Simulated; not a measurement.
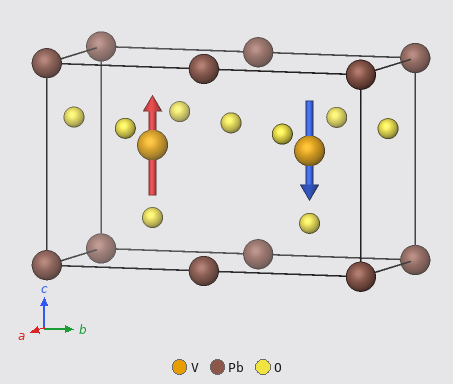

The image is a spheres-only drawing of a crystal, viewed slightly off an axis. The wireframe shows the simulation cell. Arrows are the site magnetic moments above 0.25 μB (those induced on non-metal atoms are left out); longer means larger, and red and blue are up and down (without spin-orbit coupling the axis itself is arbitrary).

This is the lowest state found for VPbO₃. Computational set-up: DFT, PAW plane waves, r2SCAN, wavefunction cutoff 500 eV, the zone sampled with 5×3×4 points, cold smearing of 0.066 eV, collinear spins.

Question: What do the arrows say about the order?

Answer: Antiferromagnetic (within this cell). Site moments: 1 V +0.7 μB and 1 V −0.7 μB. The net spin moment of the whole cell is 0.0 μB.

Note that this is a measured structure from the Crystallography Open Database, scaled to 101.0 % of the listed volume, and that it hasn't been relaxed. It was run through an electronic-structure code as a DFT input.

At this level of theory the cell isn't at rest (force components up to 1.1 eV/Å), so its distances can differ from those at equilibrium, the more so the softer the solid, and its magnetic state may change on relaxation.

The run behind this (10 atoms in its input) took 86 s on 2 threads (processor not recorded). The program was a development build.
